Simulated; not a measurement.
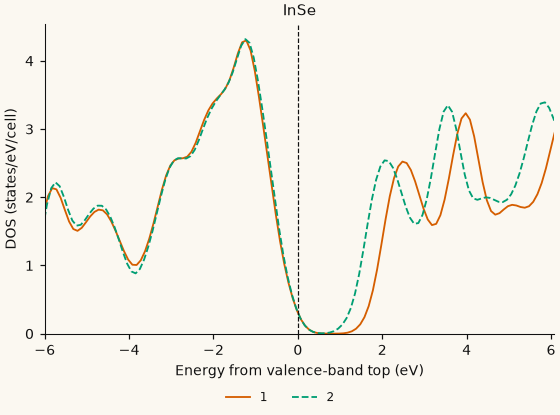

Total densities of states of InSe, space group C2/m (No. 12), 4 atoms in the primitive cell (a = 6.18 Å, b = 6.18 Å, c = 5.07 Å, α = 108.68°, β = 108.68°, γ = 38.85°), by two methods on the same cell. The DOS curves are built from the levels of the k mesh with Gaussians 0.55 eV wide, which also blur the band edges; ripples of that width can come from the mesh. Each is counted from its own valence-band top.

Which curve is which? The methods: PBEsol, r2SCAN.

1 is r2SCAN; 2 is PBEsol. r2SCAN gives a gap of 1.51 eV and PBEsol gives a gap of 1.07 eV.

Settings. r2SCAN: built-in PAW, no spin polarisation, no spin-orbit coupling, 7×7×6 k mesh, 500 eV cutoff, Fermi-Dirac smearing of 0.05 eV. PBEsol: built-in PAW, no spin polarisation, no spin-orbit coupling, 7×7×6 k mesh, 420 eV cutoff, Fermi-Dirac smearing of 0.05 eV.

Gaps are the smallest over all k points computed. Spin-orbit coupling is left out, which matters for In and Se. The PAW data sets were made with another functional. LDA, GGA and most meta-GGA functionals understate gaps. The cell comes from a database of computed structures, and whether it is the stable form of this composition wasn't checked.

Wall time of the runs with 4 atoms in the input: PBEsol band structure, 27 s; r2SCAN band structure, 41 s. They ran on one thread of Intel Xeon at 2.3 GHz. The times give a sense of scale, and aren't a controlled comparison. The hosts were shared, and the program was a development build.
